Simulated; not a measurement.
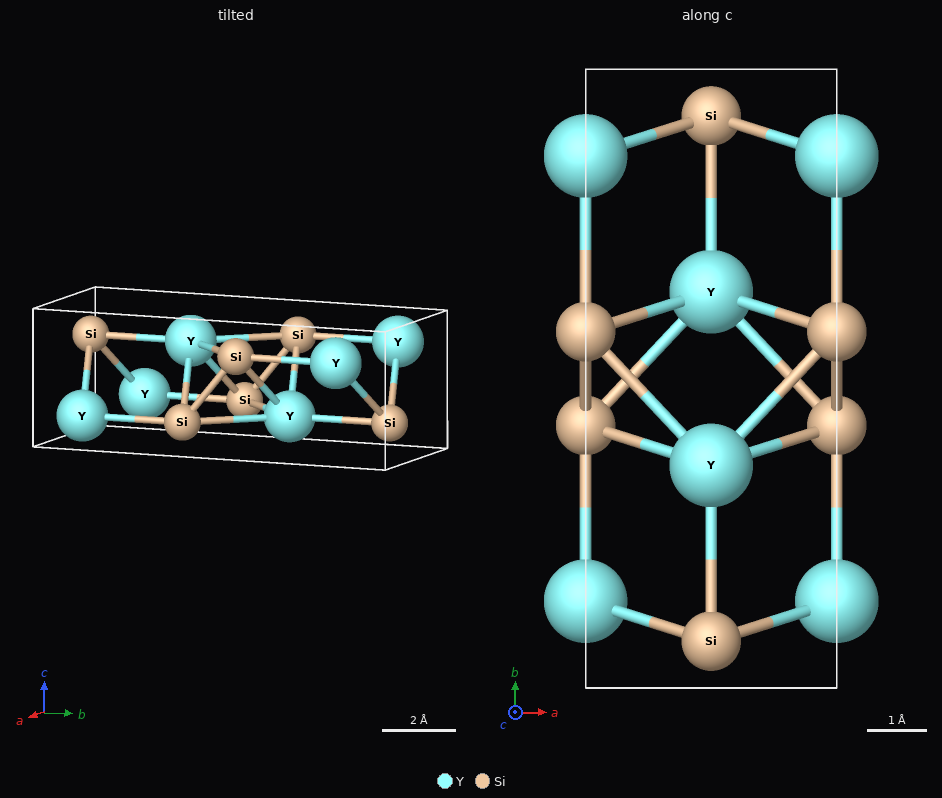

An orthographic ball-and-stick view of the structure, slightly off an axis and along the c axis. The outline marks the conventional unit cell. Cell: a = 4.29 Å, b = 10.56 Å, c = 3.84 Å, α = 90.00°, β = 90.00°, γ = 90.00°.

The cell started as a structure listed in the Materials Project. Earlier steps of the study may have refined or changed the cell and positions. The program was used for an electronic-structure calculation on it.

### Explain the picture.

It has the composition YSi. The structure has Cmcm (No. 63) symmetry and a base-centred orthorhombic lattice. It has 8 atoms to the cell (4 Y, 4 Si). The Y atoms are each bonded to seven Si at about 3.0 to 3.1 Å. About every Si there are seven Y and two Si (about 3.0 to 3.1 Å to Y, 2.5 Å to Si). The bonds build a three-dimensional framework.

The calculation used an electronic-structure code, DFT r2SCAN, scalar-relativistic, plane waves, PAW, with a cutoff energy of 500 eV, k-points about 0.16 Å⁻¹ apart, Gaussian smearing of 0.1 eV, no spin polarisation.

### What does the calculation say: metal or gapped?

A metal: bands cross the Fermi level.

### How are the electrons shared out in a Bader analysis?

Y +1.51 e; Si -1.51 e.

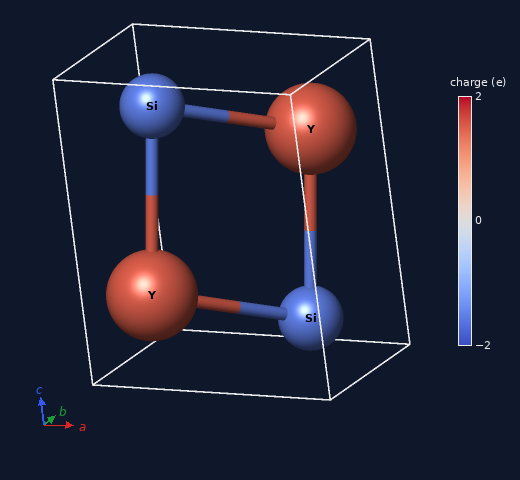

The atoms coloured by those charges. The run's cell of 4 atoms is drawn in a reduced setting, so axes and origin can differ from the first picture.

### Is the structure relaxed at this level of theory?

Yes. All forces vanish to within 0.01 eV/Å. The pressure is 0.0 GPa, close to zero.

A run of the r2SCAN single point behind this (4 atoms in its input) took 2.8 min of wall time on one thread of Intel Xeon Platinum 8375C (Ice Lake). Command: `dft run input.yaml --threads 1 --pin off --max-ram 2560MiB --backend cpu --events-out ev --progress --plain --runs-dir out`. The host was shared with other jobs. The program was a development build.
